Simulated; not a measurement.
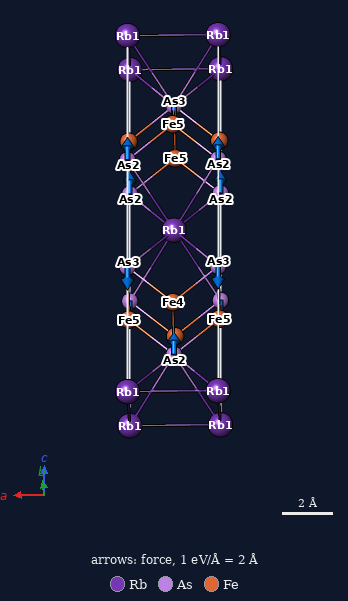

Starting geometry of a crystal of RbFe2As2 (set up in I4/mmm) with the computed forces as blue arrows. Style: ball-and-stick. Shown: the conventional cell (2 times the calculation's cell), from a free direction. Lengths and directions refer to the drawn axes.

The run lets cell and atoms move.

Computed with an electronic-structure code, Kohn-Sham DFT of a periodic cell, PBE, built-in PAW.

The input:
```yaml
crystal:
  lattice:
    - [-1.81905672, 1.81905672, 7.71132188]
    - [1.81905672, -1.81905672, 7.71132188]
    - [1.81905672, 1.81905672, -7.71132188]
  atoms:
    - { symbol: Rb, position: [0.0, 0.0, 0.0] }
    - { symbol: As, position: [0.65047479, 0.65047479, 0.0] }
    - { symbol: As, position: [0.34952521, 0.34952521, 0.0] }
    - { symbol: Fe, position: [0.25, 0.75, 0.5], spin: 3.0 }
    - { symbol: Fe, position: [0.75, 0.25, 0.5], spin: 3.0 }
hamiltonian:
  xc: pbe
  pseudopotentials: { kind: paw }
magnetization:
  spin_polarized: true
kpoints:
  mp_grid: { grid: [7, 7, 7] }
scf:
  occupations: { method: fermi_dirac, width: 0.05 }
output:
  forces: true
  stress: true
  eigenvalues: true
relax:
  f_tol: 0.01
  max_steps: 40
  cell: { stress_tol: 0.05 }
```

Run as
```bash
dft run input.yaml --threads 2 --pin off --max-ram 5632MiB --backend cpu --events-out ev --progress --plain --runs-dir out
```

Question: What follows when this structure is relaxed?

Answer: It isn't relaxed: the largest force vector, on As atoms, is 0.51 eV/Å. The atoms end up moving mostly along the starting forces (cosine between the two patterns 1.00). The largest moves relative to the cell, 0.071 Å, are those of As2 and As3. As2 goes along +c. Fe and Rb stay in place. Cell: a = b 3.638 → 3.737 Å (+2.7 %), c 15.423 → 14.935 Å (−3.2 %). Volume +2.2 %. Some distances before and after: Rb1–Rb1 3.638 → 3.737 Å, Fe4–Fe5 2.573 → 2.643 Å, Rb1–As2 3.465 → 3.515 Å, As2–Fe4 2.380 → 2.344 Å. Among the angles between lasting bonds that change: As2–Fe5–As2 99.7° → 105.7°, As2–Fe5–As3 114.6° → 111.4°. The space group stays I4/mmm (No. 139). After 5 accepted moves (6 points after the start) the energy has fallen by 14.9 meV per atom. Largest force component: 0.51 eV/Å at the start, 0.00022 eV/Å at the end. Pressure: 0.05 GPa at the start and 0.02 GPa at the end. At 1 point the geometry stayed and the basis and grid were re-selected for the new cell (energy shift of 0.2 meV per atom at most each time).

Cost: the PBE cell relaxation behind this (5 atoms in its input) took 31 s on 2 threads of AMD EPYC 9R45 (Zen 5), with a peak memory of 0.67 GiB. The host was shared, so the time is rough. The program was a development build.
